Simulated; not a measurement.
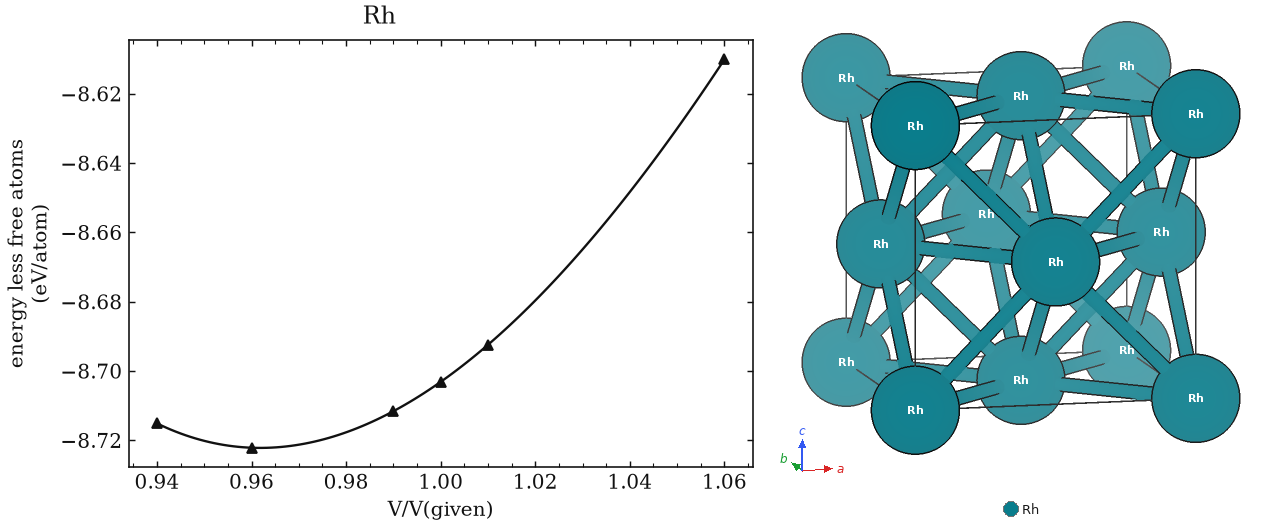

Calculation: periodic Kohn-Sham DFT of a crystal at fixed atoms, scaled to the stated factor times the given cell, energy less spherical unpolarised free atoms. Level: LDA.

- method: all-electron LAPW
- relativity: scalar
- k mesh: 16×16×16
- occupations: Fermi–Dirac
- smearing width: 0.03 eV
- basis error target: 0.25 (meV/atom)
- nucleus: Gaussian

Cell as given: a = 2.689 Å, b = 2.689 Å, c = 2.689 Å, α = 60.00°, β = 60.00°, γ = 60.00°; 1 atom.

**Figure.** Energy less free atoms against V/V(given) for Rh, space group Fm-3m (No. 225). The conventional cell is drawn beside the plot.

V(given) is 13.75 Å³/atom.

A third-order Birch–Murnaghan fit gives V0 = 13.23 Å³/atom, B0 = 317 GPa and B′ = 5.1. The energy less free atoms is −8.7151 eV/atom at V/V(given) 0.94 and −8.6101 eV/atom at 1.06; the lowest computed point is at V/V(given) 0.96 (−8.7221 eV/atom), and no other minimum shows.

Time and hardware: 6 timed runs behind this took 12 to 14 s of wall time each (median 13 s), on one thread of Intel Xeon Platinum 8488C (Sapphire Rapids). The hosts were shared, and the program was a development build.
